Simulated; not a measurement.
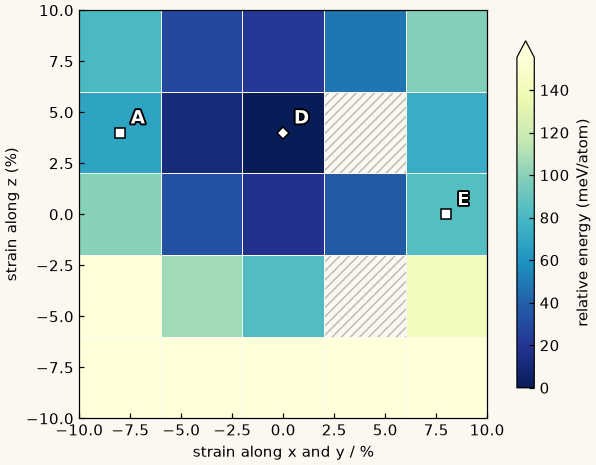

MgH₂O₂ (P-3m1, No. 164; 5 atoms in the cell). 
- The cell is strained homogeneously, by one strain along x and y and another along z, with fractional coordinates fixed (x along [1 0 0], z along [0 0 1] of the conventional cell).
- First axis: strain along x and y. Second axis: strain along z.
- The grid has 5 × 5 points. At 2 points there is no value.
- Energies are in meV/atom, from the lowest grid point.
- The reference cell is the one listed in the database, not relaxed at this level.
- These are results of DFT PBEsol, scalar-relativistic, plane waves, PAW, not measurements. Settings: cutoff 420 eV, k-mesh 9×9×6 in the order of the run's cell vectors, gaussian smearing 0.05 eV, no spin polarisation.

In the figure: one coloured cell a grid point, one colour for all values above the top of the scale, hatched blanks where no value was computed, lettered points.

### Rank the lettered points by energy, lowest first.

D (0 meV/atom), A (69 meV/atom), E (84 meV/atom).
